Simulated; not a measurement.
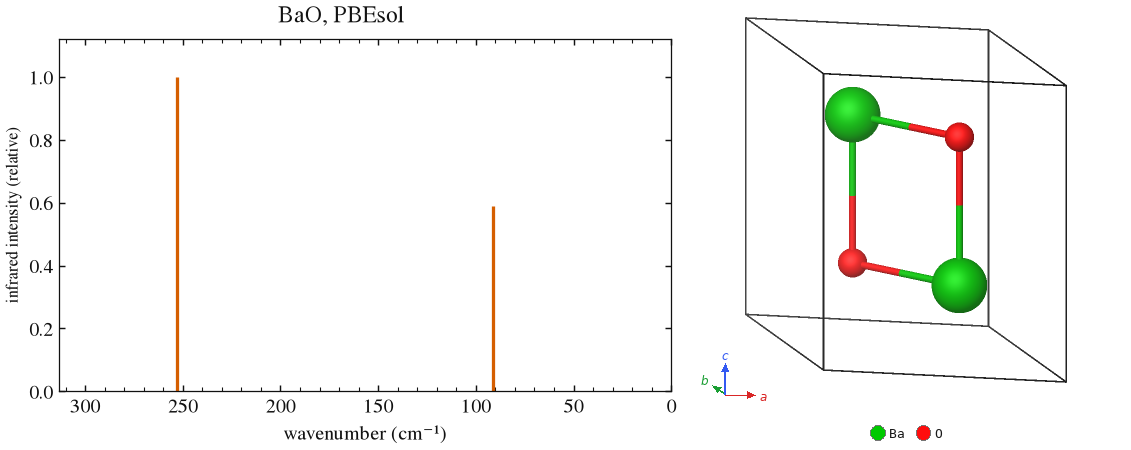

Calculation: perturbation theory at the zone centre of a relaxed insulator, optical modes (intensities summed over a level), dielectric tensors and Born charges, a negative frequency is imaginary, spin-unpolarised plane waves. Level: PBEsol.

| setting | value |
| --- | --- |
| periodic directions | 3 |
| potentials | PAW |
| wave cutoff | 420 eV |
| k mesh | 6×6×4 |

Structure:
```
Ba O
1.0
     4.49037    0.00000    0.00000
    -2.24519    3.88877    0.00000
     0.00000    0.00000    5.52487
Ba O
2 2
Direct
  0.66667 0.33333 0.43750
  0.33333 0.66667 0.93750
  0.66667 0.33333 0.93750
  0.33333 0.66667 0.43750
```

Figure. Infrared spectrum of the zone-centre phonons for BaO, space group P6_3/mmc (No. 194). The spectrum is scaled to its strongest line. These are zero-field (TO) frequencies; inactive modes don't show. The conventional cell is drawn beside the plot.

The strongest infrared line is at 252.9 cm⁻¹, followed by 91.2 (59 % of it).

Caveats: response not fully shown to be converged on the k mesh; structure snapped to symmetry.

Time and hardware: the PBEsol phonon run behind this needed 68 s of wall time on 2 threads of Arm Neoverse V1, with a peak memory of 0.77 GiB. The command was `dft run input.yaml --threads 2 --pin off --max-ram 2211MiB --backend cpu --events-out ev --progress --plain --runs-dir out`. The host was shared, so the time is rough. The program was a development build.
